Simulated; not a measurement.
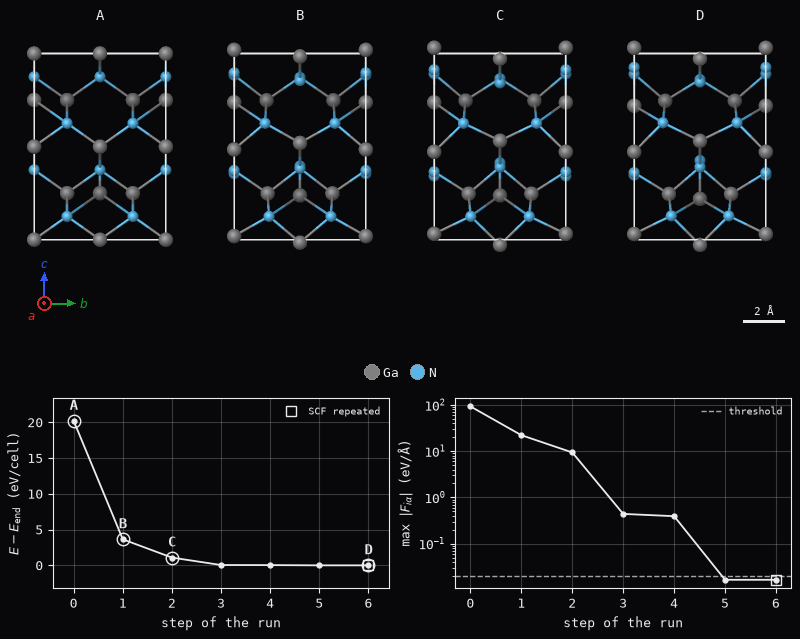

Frames of a relaxation of a defect cell of composition Ga7N8 (cell charge −3) (started half-way along a vacancy jump, in the symmetry of that start), marked on the history of the run. A ball-and-stick model of the conventional cell (2 times the calculation's cell), seen along the a axis. Lengths and directions refer to the drawn axes.

Method: DFT PBE, scalar-relativistic, plane waves, PAW. Set-up: plane-wave cutoff 420 eV; k-point mesh 4 × 4 × 4; occupations gaussian; smearing width 0.05 eV; no spin polarisation; atoms relaxed in a fixed cell; force threshold 0.02 eV/Å; at most 60 steps.

### What happens along the run?

The largest move is that of an N atom, 0.46 Å along +c. Largest moves by element: N 0.46 Å, Ga 0.31 Å. The cell doesn't change. Some distances before and after: Ga–N 1.137 → 1.879 Å, Ga–N 2.543 → 2.254 Å, Ga–N 1.970 → 1.827 Å, Ga–N 1.970 → 2.055 Å. Bond angles that change, for instance: N–Ga–N 109.5° → 88.5°, N–Ga–N 109.5° → 127.7°, N–Ga–N 109.5° → 122.0°. The energy falls by 20.220 eV per cell of the calculation in 5 accepted moves (6 points after the start). Largest force component: 93 eV/Å at the start, 0.016 eV/Å at the end. 1 step only repeated the SCF at the same geometry. From step 0 to 1: N atoms move most (0.19 Å), energy −16.579 eV per cell of the calculation. From step 1 to 2: an N atom moves most (0.15 Å), energy −2.556 eV per cell of the calculation. From step 2 to 6: a Ga atom moves most (0.17 Å), energy −1.086 eV per cell of the calculation.

Limits of the set-up: the periodic images lie only 6.4 Å apart, so the values are limited by the cell's size; the cell is charged, on a uniform background, and energies carry no finite-size correction.

Run time: the PBE relaxation behind this (15 atoms in its input) took 1.9 min (wall time) on 4 threads of Arm Neoverse N1, with a peak memory of 0.77 GiB. Launch command: `dft run input.yaml --threads 4 --pin off --max-ram 9216MiB --backend cpu --events-out ev --progress --plain --runs-dir out`. The host was shared, so the time is rough. The program was a development build.
